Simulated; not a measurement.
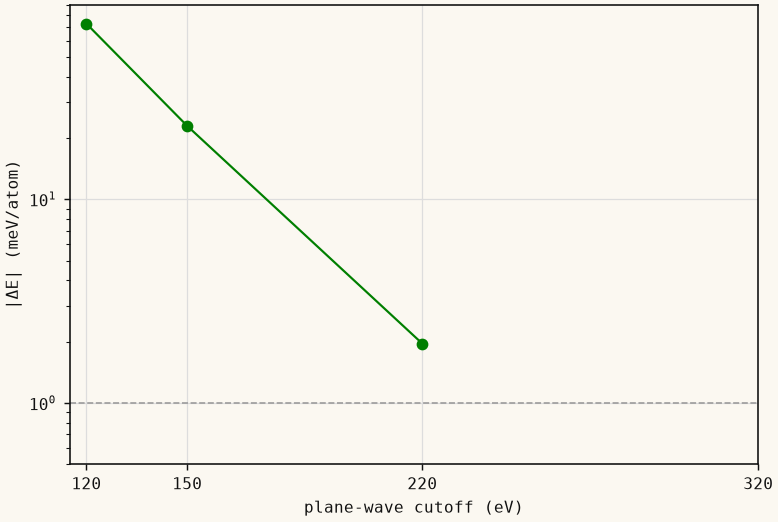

One cell, run at 4 values of the plane-wave cutoff (density cutoff scaled with it).
System: GaP (F-43m, 2 atoms in the cell).
Method: DFT, PBE, all-electron LAPW, scalar-relativistic; 12×12×12 k-mesh, Fermi–Dirac smearing of 0.08 eV.
ΔE is the free energy less its value at the largest setting, 320 eV.
Dashed lines or grey bands mark the tolerance: 1 meV/atom.

What is enough for the free energy to 1 meV/atom?

Answer. The free energy at the last setting but one, 220 eV, is still more than 1 meV/atom from the largest setting's value, so the scan doesn't show it converged. It is off by 73 meV/atom at 120 eV, 23 meV/atom at 150 eV and 2 meV/atom at 220 eV (always above it). The smaller bases give higher energies, which fall towards the limit as the basis grows.

Run times: 4 timed runs behind this (inputs of 2 atoms) needed 22 to 53 s of wall time each, on one thread (processor not recorded). The program was a development build.
